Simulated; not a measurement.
**RbCl: density, localisation and related maps**

```
Rb Cl
1.0
     4.07689    0.00000    0.00000
     0.00000    4.07689    0.00000
     0.00000    0.00000    4.07689
Rb Cl
1 1
Direct
  0.00000 0.00000 0.00000
  0.50000 0.50000 0.50000
```

Space group Pm-3m; a cell that goes back to a database of computed crystals (as listed there, or changed since), not necessarily the ambient phase.

All numbers below come from an electronic-structure code, DFT PBE, scalar-relativistic, plane waves, PAW.

The density is the valence pseudo-density of a PAW calculation; it isn't the true density close to the nuclei.

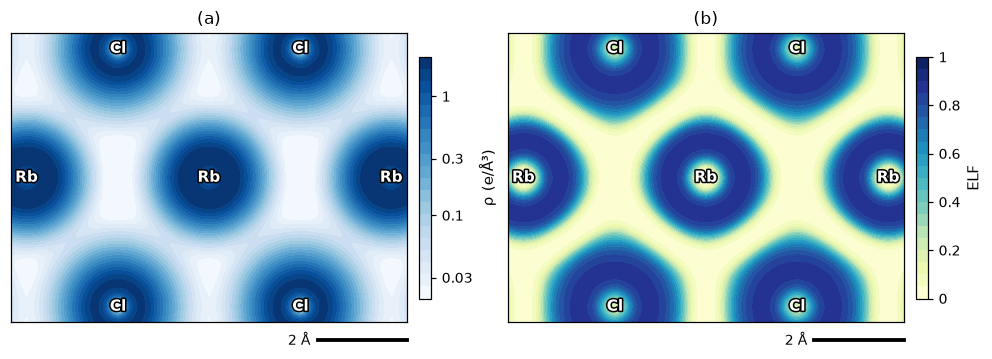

Figure 1. (a) valence charge density (pseudo); (b) ELF on the (011) plane of the conventional cell.

**What do the fields say about this system?**

The plane passes through Rb and Cl nuclei.
Rb–Cl (3.53 Å): ρ is about 0.05 e/Å³ halfway; the ELF is about 0.05 at the midpoint: a largely ionic contact.
Between the atoms the lowest density in this plane is 0.01 e/Å³.
The features right at Rb lie inside the PAW spheres, where the map follows smoothed inner orbitals and isn't to be read closely.

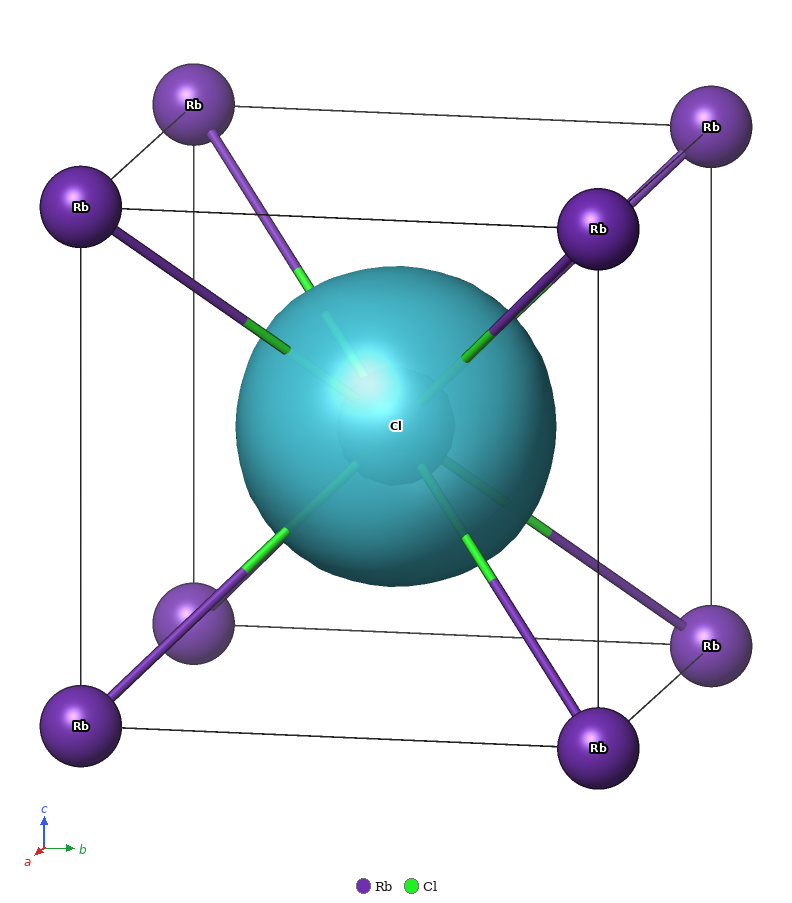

Figure 2. Isosurface of the ELF at 0.75 (cyan), seen slightly off an axis. Only the valence region is drawn (cores and ρ < 0.01 e/Å³ removed). Sticks mark near contacts.

**Describe the localisation domains.**

The surface consists of one region wrapped around Cl (its valence shell), counted in one cell of 2 atoms. Any copies at cell faces, edges or corners count once.

**Does the calculation give a band gap?**

It is gapped, with a Kohn–Sham gap of 4.5 eV at the computed k-points (the band edges may lie off the mesh, which would make the gap smaller).

Run time: the PBE single point behind this (2 atoms in its input) took 2.8 s (wall time) on one thread of Arm Neoverse N1, with a peak memory of 0.29 GiB. The command was `dft run input.yaml --threads 1 --pin off --max-ram 2048MiB --backend cpu --events-out ev --progress --plain --runs-dir out`. The host was shared, so the time is rough. The program was a development build.
